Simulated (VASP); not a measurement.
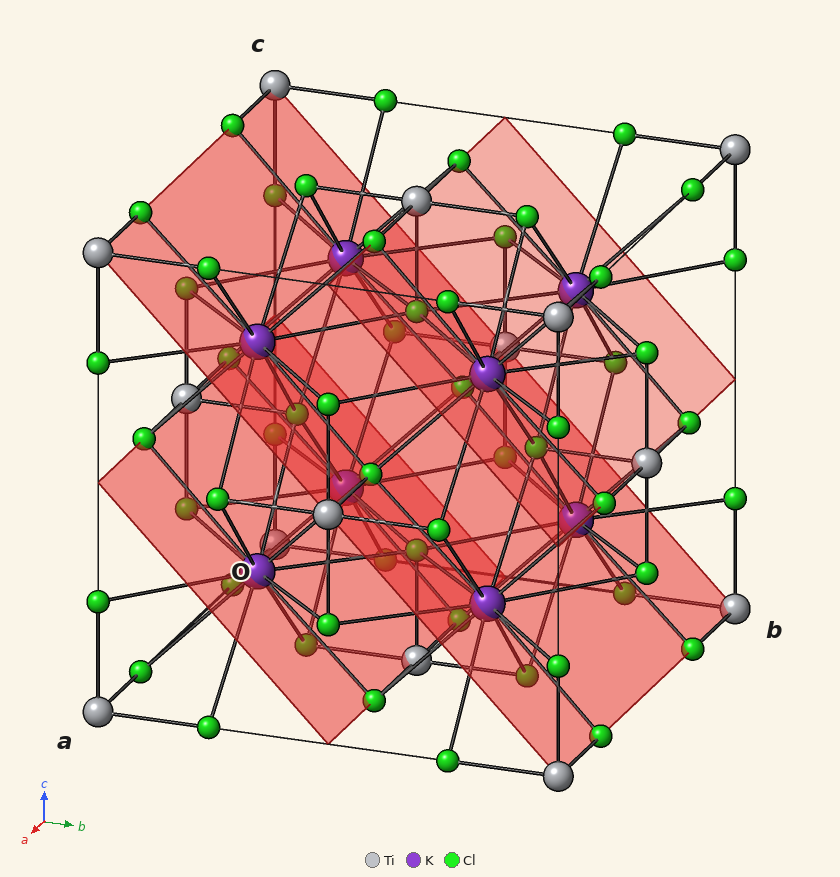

Every member of one family of equally spaced planes, hx + ky + lz = a whole number, that cuts the unit cell is shaded (one member passes through the origin O, touching the cell only at an edge or corner). Crystal: K2TiCl6, an entry of the Crystallography Open Database, as set up for an electronic-structure calculation. Symmetry computed with spglib at a tolerance of 0.002 Å; standard conventional cell.

a = 9.792 Å, b = 9.792 Å, c = 9.792 Å, α = 90.00°, β = 90.00°, γ = 90.00°.

### Which (hkl) family is drawn?

(0 2 2); the opposite sign names the same planes. The member next to the origin meets the axes a never, b at 1/2, c at 1/2.

### What is the spacing?

d = 3.462 Å.

### Which atoms of the cell lie in these planes (within 0.03 Å)?

all 4 Ti, all 8 K, 8 of the 24 Cl.

### The space group is Fm-3m (No. 225). How many reflections hkl are equivalent to this one (itself included), and does it occur?

12 reflections are equivalent in the Laue class m-3m. The space group allows the reflection.

Time and hardware: the PBE single point behind this (9 atoms in its input) took 7.8 min of wall time on one MPI rank of AMD EPYC 7R43 (Zen 3). The command was `mpirun -np 1 vasp_std > vasp.out`. The host was shared with other jobs, which can slow a run.
